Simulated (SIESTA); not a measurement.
## Energy of AlCu3 along an even scaling of the cell

System: AlCu3 (Fm-3m, 4 atoms in the cell).
Method: Kohn-Sham DFT of a periodic cell, PBEsol, PseudoDojo 0.4 standard, converted to PSML, no spin polarisation (SIESTA 5.4.2).

The 7 runs differ only in the geometry, by an even scaling of the cell at fixed fractional positions. The structure derives from a Materials Project entry.

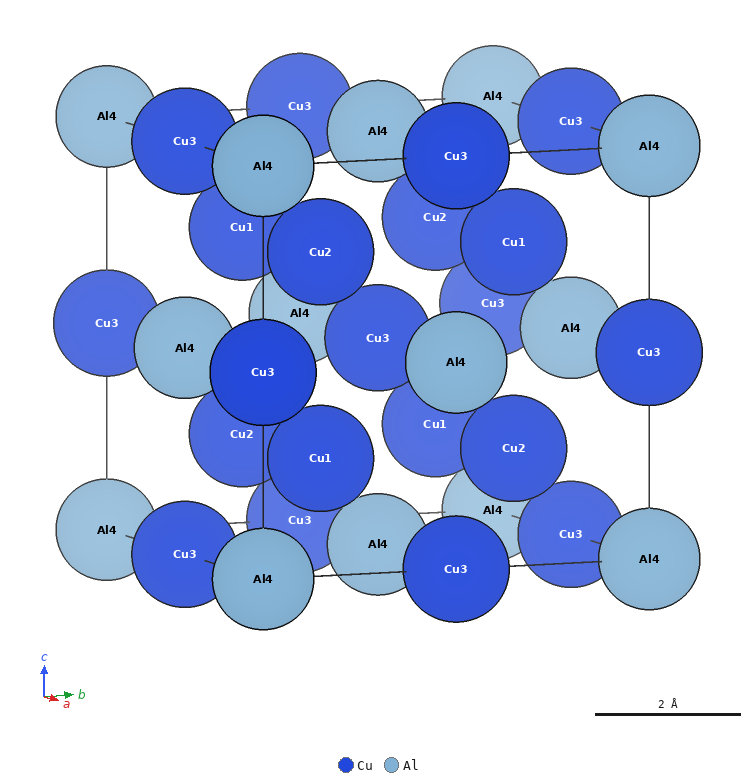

Figure 1. The structure of run 4 (spheres-only view of the cell 4 times as large as that of the calculation, set on its symmetry axes, seen slightly off an axis; atoms are numbered from 1 in the order of the input). An atom can appear more than once, as a periodic image.

## Input of run 4
```
SystemName                      AlCu3
SystemLabel                     AlCu3
NumberOfSpecies                 2
NumberOfAtoms                   4
%block ChemicalSpeciesLabel
  1  29 Cu
  2  13 Al
%endblock ChemicalSpeciesLabel

LatticeConstant                 1.0 Ang
%block LatticeVectors
     0.0000000000     2.8880109880     2.8880109880
     2.8880109880     0.0000000000     2.8880109880
     2.8880109880     2.8880109880     0.0000000000
%endblock LatticeVectors
AtomicCoordinatesFormat         Fractional
%block AtomicCoordinatesAndAtomicSpecies
     0.7500000000     0.7500000000     0.7500000000  1  Cu
     0.2500000000     0.2500000000     0.2500000000  1  Cu
     0.5000000000     0.5000000000     0.5000000000  1  Cu
     0.0000000000     0.0000000000     0.0000000000  2  Al
%endblock AtomicCoordinatesAndAtomicSpecies

%block kgrid.MonkhorstPack
    8   0   0  0.0
    0   8   0  0.0
    0   0   8  0.0
%endblock kgrid.MonkhorstPack
XC.Functional                   GGA
XC.Authors                      PBEsol
PAO.BasisSize                   DZP
PAO.EnergyShift                 0.003 Ry
Mesh.Cutoff                     800 Ry
OccupationFunction              FD
ElectronicTemperature           0.05 eV
MaxSCFIterations                120
SCF.MustConverge                false
SCF.Mixer.Method                Pulay
SCF.Mixer.Weight                0.25
SCF.Mixer.History               8
SCF.DM.Tolerance                5.0e-05
SCF.H.Tolerance                 1.0e-03 eV
WriteForces                     true
Charge.Mulliken                 end
Charge.Hirshfeld                end
Charge.Voronoi                  end
SaveRho                         true
SaveElectrostaticPotential      true
%block PAO.Basis
  Cu 5
  n=3 0 2
    2.374 0.000
  n=4 0 2
    7.224 0.000
  n=3 1 2
    2.662 0.000
  n=4 1 1
    7.224
  n=3 2 2
    4.908 0.000
%endblock PAO.Basis
```

Command:
```bash
siesta < AlCu3.fdf > AlCu3.out 2>&1
```

Run 3 has the same physical settings and fractional positions; its lattice vectors (Å) are:
```
   0.000000    2.868628    2.868628
   2.868628    0.000000    2.868628
   2.868628    2.868628    0.000000
```

## Results, with one run withheld

```csv
run,volume per atom (Å³),"free energy per atom, from the lowest run given (meV)",pressure (GPa)
1,11.321,27.77,11.79
2,11.562,13.00,7.89
3,11.803,?,?
4,12.044,0.00,0.93
5,12.285,0.89,−1.90
6,12.526,5.80,−4.67
7,12.767,14.73,−7.26
```

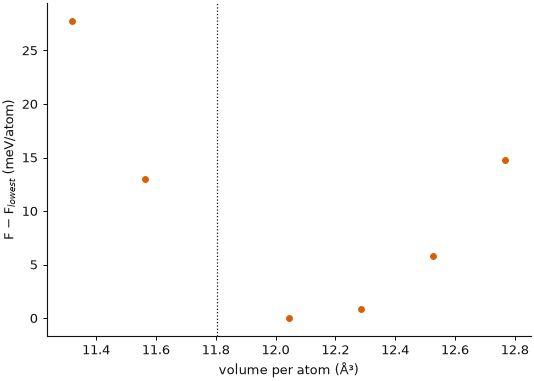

Figure 2. Free energy per atom of the runs given; the dotted line marks run 3.

What should run 3 give?

A cubic polynomial in V^(−2/3) (the Birch–Murnaghan form), fitted to the 6 runs given, misses them by at most 0.07 meV per atom. With x = V^(−2/3) − 0.19009 Å⁻², it reads F = −0.079044 + 415.82 x + 3.5895e+05 x² − 19473 x³ (meV per atom). At run 3 it gives 3.93 meV per atom, and the run itself gives 3.78. The slope of the fit gives a pressure −dF/dV of 4.25 GPa there, and the run prints 4.25 GPa. The fit has its minimum at 12.121 Å³ per atom, where V d²F/dV² gives 151 GPa: the bulk modulus at this level, since symmetry fixes the shape and the positions.

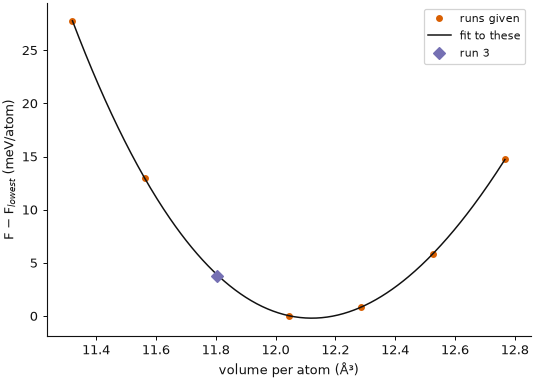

Figure 3. The fit and the withheld run.

## Some lines of the output (run 3)
```
[...]
outcell: Cell volume (Ang**3)        :     47.2120
stepf: Fermi-Dirac step function
siesta: Etot    =    -15479.080903
siesta: FreeEng =    -15479.102572
        iscf     Eharris(eV)        E_KS(eV)     FreeEng(eV)     dDmax    Ef(eV) dHmax(eV)
siesta: E_KS(eV) =           -15528.7594
siesta: E_KS - E_eggbox =    -15528.7594
siesta: Etot    =    -15528.759422
siesta: FreeEng =    -15528.763287
siesta:         Fermi =      -3.425183
siesta: Cell volume =         47.212021 Ang**3
    Orbital volume contribution        =           4.251791 eV
```

Notes: Points of doubt noted for this run: mulliken charges of long orbitals. With a small basis of atomic orbitals these values can differ much from converged plane-wave results.

Timing: 7 timed runs behind this (PBEsol single point; inputs of 4 atoms) took 2.3 to 2.9 min of wall time each (median 2.6 min), on one thread of Arm Neoverse V1. Launch command of the longest: `siesta AlCu3.fdf > AlCu3.out 2>&1`. The hosts were shared with other jobs, which can slow a run.
